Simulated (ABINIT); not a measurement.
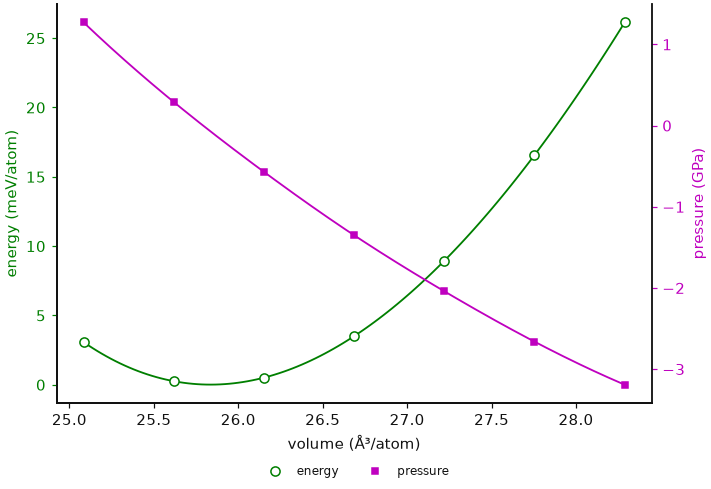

The picture above shows the energy and pressure against volume for In, space group Im-3m (No. 229).

Cell as given: a = 3.261 Å, b = 3.261 Å, c = 3.261 Å, α = 109.47°, β = 109.47°, γ = 109.47°; 1 atom.

Calculation (ABINIT 10.8.3): plane-wave DFT, no spin polarisation; energies at scaled volumes of the given cell, shape and fractions fixed, counted from the fit's minimum, third-order Birch-Murnaghan fit. Level: PBEsol.

| setting | value |
| --- | --- |
| k mesh | 10×10×10 |
| occupations | Fermi–Dirac |
| smearing width | 0.05 eV |
| potentials | JTH PAW PBE v2.0 |
| wave cutoff | 598.7 eV |
| program settings | ecut fine grid 1197.3 eV |

How stiff is the solid, and where is its volume at rest?

Answer. A third-order Birch–Murnaghan fit gives V0 = 25.84 Å³/atom, B0 = 42.5 GPa and B′ = 4.5.

What does the pressure do across the range?

Answer. It falls from 1.27 GPa at volume 25.08 Å³/atom to −3.19 GPa at 28.29 Å³/atom, and changes sign near 25.80 Å³/atom.

Keep in mind: pressures at fixed basis lie under the slope of the energies.

The computed values:

```
volume (Å³/atom)  energy (meV/atom)  pressure (GPa)
           25.08               3.06            1.27
           25.62               0.24            0.29
           26.15               0.52           -0.57
           26.69               3.49           -1.35
           27.22               8.94           -2.04
           27.75              16.57           -2.66
           28.29              26.13           -3.19
```

Time and hardware: the PBEsol equation of state behind this took 55 s of wall time on one thread of Intel Xeon 6975P-C (Granite Rapids). Launch command: `abinit run.abi > log 2>&1`. The host was shared with other jobs.
